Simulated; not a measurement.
# Calculations on TlCl

## 1. Relaxation

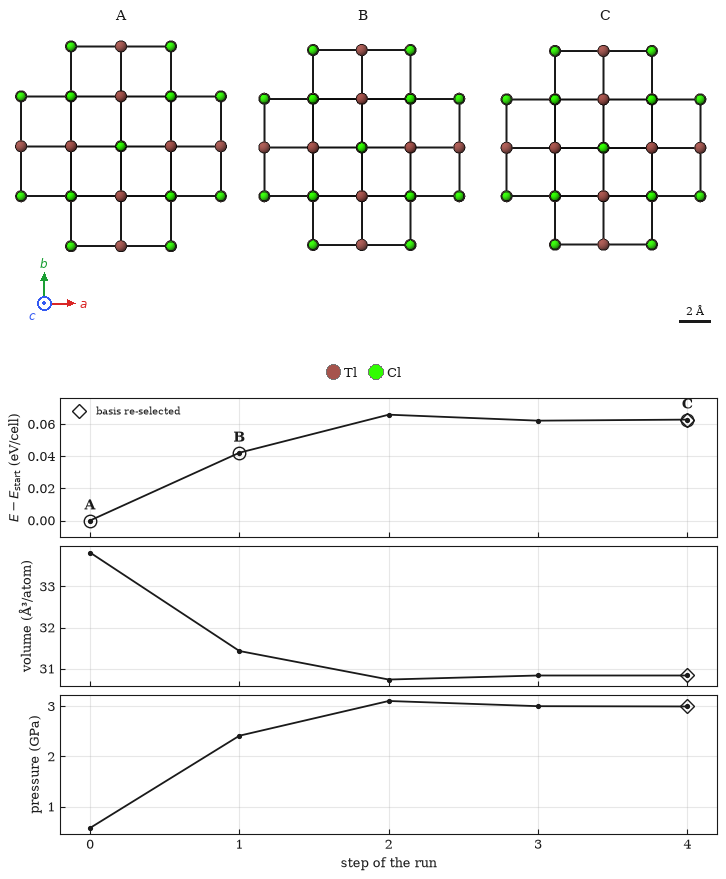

Frames of a relaxation of a crystal of TlCl (set up in Fm-3m), marked on the history of the run. A ball-and-stick model of the conventional cell (4 times the calculation's cell), seen along the c axis. Lengths and directions refer to the drawn axes.

Case: relaxed at 3 GPa.

Method: DFT PBE, scalar-relativistic, plane waves, PAW. (plane-wave cutoff 420 eV; k-point mesh 8 × 8 × 8; occupations gaussian; smearing width 0.02 eV; target pressure 3 GPa; no spin polarisation; cell and atoms relaxed; force threshold 0.008 eV/Å; at most 50 steps)

**Describe the path.**

The energy rises by 62.8 meV per cell of the calculation in 3 accepted moves (4 points after the start). With the target pressure of 3 GPa, the enthalpy E + pV changes by −49.2 meV per cell of the calculation. All forces vanish by symmetry, so only the cell relaxes. The pressure goes from 0.57 to 3.00 GPa. The SCF was repeated once at an unchanged geometry on a basis and grid sized afresh for the cell, which shifted the energy by 0.7 meV per cell of the calculation at most. The atoms keep their places relative to the cell (all moves are under 0.005 Å). The drawn cell changes as follows: a = b = c 6.468 → 6.272 Å (−3.0 %); the volume changes by −8.8 %. Among the contacts that change: Cl–Tl 3.234 → 3.136 Å. The space group stays Fm-3m (No. 225). Energy changes below include the shifts from bases selected anew. From step 0 to 1: volume −7.1 %, energy +42.2 meV per cell of the calculation. From step 1 to 4: volume −1.9 %, energy +20.6 meV per cell of the calculation.

## 2. Relaxation

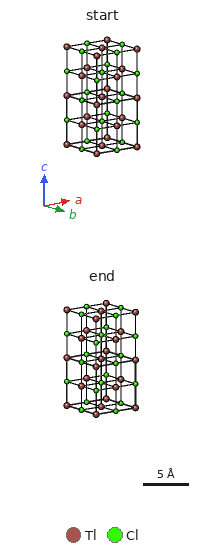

The structure of solid TlCl (set up in Fm-3m) before (top) and after (bottom) a relaxation, at one scale.

A ball-and-stick model of the conventional cell (4 times the calculation's cell), repeated 1 × 1 × 2 with one cell outlined, seen from a free direction. Lengths and directions refer to the drawn axes.

Case: relaxed at 30 GPa.

All numbers below come from DFT PBE, scalar-relativistic, plane waves, PAW.

The input:
```yaml
crystal:
  lattice:
    - [0.0, 2.8301163967, 2.8301163967]
    - [2.8301163967, 0.0, 2.8301163967]
    - [2.8301163967, 2.8301163967, 0.0]
  atoms:
    - { symbol: Tl, position: [0.0, 0.0, 0.0] }
    - { symbol: Cl, position: [0.5, 0.5, 0.5] }
basis:
  ecutwfc: 420
kpoints:
  mp_grid: { grid: [8, 8, 8] }
hamiltonian:
  xc: pbe
scf:
  occupations: { method: gaussian, width: 0.02 }
output:
  forces: true
  stress: true
  eigenvalues: true
relax:
  adjacent_minimum: "off"
  f_tol: 0.008
  max_steps: 50
  cell: { stress_tol: 0.08, p_target: 30.0 }
```

Launched with:
```bash
dft run input.yaml --threads 1 --pin off --max-ram 1331MiB --backend cpu --events-out ev --progress --plain --runs-dir out
```

Summarise the run.

The atoms keep their places relative to the cell (all moves are under 0.005 Å). The volume changes by −6.6 %, with a = b = c 5.660 → 5.533 Å (−2.3 %). Near-neighbour distances that change, for instance: Tl1–Cl2 2.830 → 2.766 Å. The space group stays Fm-3m (No. 225). Over 3 accepted moves (5 points after the start) the energy rises by 244 meV per atom. With the target pressure of 30 GPa, the enthalpy E + pV changes by −36.4 meV per atom. All forces vanish by symmetry, so only the cell relaxes. The pressure goes from 22.34 to 30.00 GPa. The line search rejected the trial step at point 1 of the run, counted from 0. At 1 point the geometry stayed and the basis and grid were re-selected for the new cell (energy shift of 0.3 meV per atom at most each time). The run took roughly 13 core-seconds on a shared host.

## 3. A change

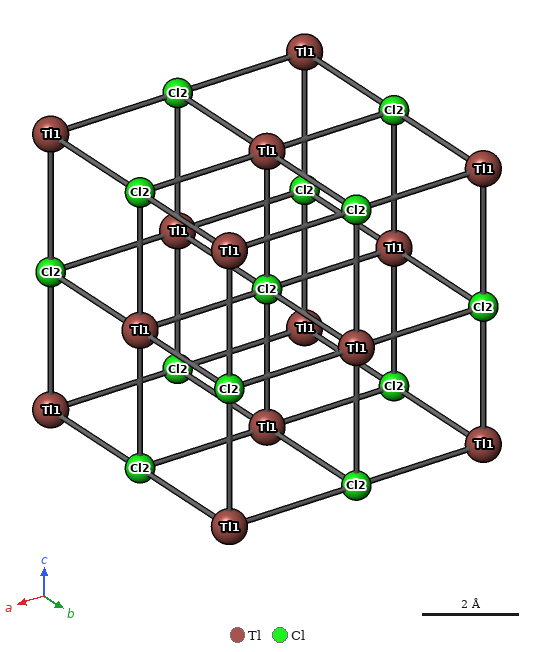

Reference structure: crystalline TlCl (set up in Fm-3m). The picture is a ball-and-stick view of the conventional cell (4 times the calculation's cell), seen from a free direction. Lengths and directions refer to the drawn axes.

Level of theory: DFT PBE, scalar-relativistic, plane waves, PAW. Set-up: plane-wave cutoff 420 eV; occupations gaussian; no spin polarisation. The k-mesh is chosen for each cell (8×8×8, 12×12×12). Smearing widths differ between the runs.

The variant: The crystal is put under a hydrostatic pressure of 60 GPa. Cell and atoms are relaxed at that pressure.

Input
```yaml
crystal:
  lattice:
    - [0.0, 2.693507616, 2.693507616]
    - [2.693507616, 0.0, 2.693507616]
    - [2.693507616, 2.693507616, 0.0]
  atoms:
    - { symbol: Tl, position: [0.0, 0.0, 0.0] }
    - { symbol: Cl, position: [0.5, 0.5, 0.5] }
basis:
  ecutwfc: 420
kpoints:
  mp_grid: { grid: [12, 12, 12] }
hamiltonian:
  xc: pbe
scf:
  occupations: { method: gaussian, width: 0.01 }
output:
  forces: true
  stress: true
  eigenvalues: true
relax:
  adjacent_minimum: "off"
  f_tol: 0.008
  max_steps: 50
  cell: { stress_tol: 0.08, p_target: 60.0 }
```

Run as
```bash
dft run input.yaml --threads 1 --pin off --max-ram 1331MiB --backend cpu --events-out ev --progress --plain --runs-dir out
```

What is the effect?

Answer. The energy rises by 1721 meV per atom. (The two runs use different k-meshes.) Pressure: 0.0 GPa before, 60.0 GPa after. The volume changes by −48.9 %, with a = b = c 6.529 → 5.220 Å (−20.0 %). No atom moves by more than 0.005 Å relative to the cell. Among the bonded contacts that change: Cl–Tl 3.264 → 2.610 Å. The space group stays Fm-3m (No. 225).

The changed structure in the same view:

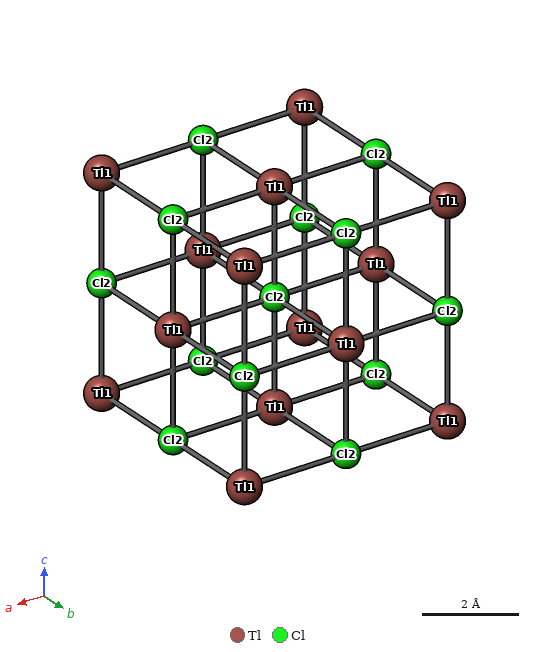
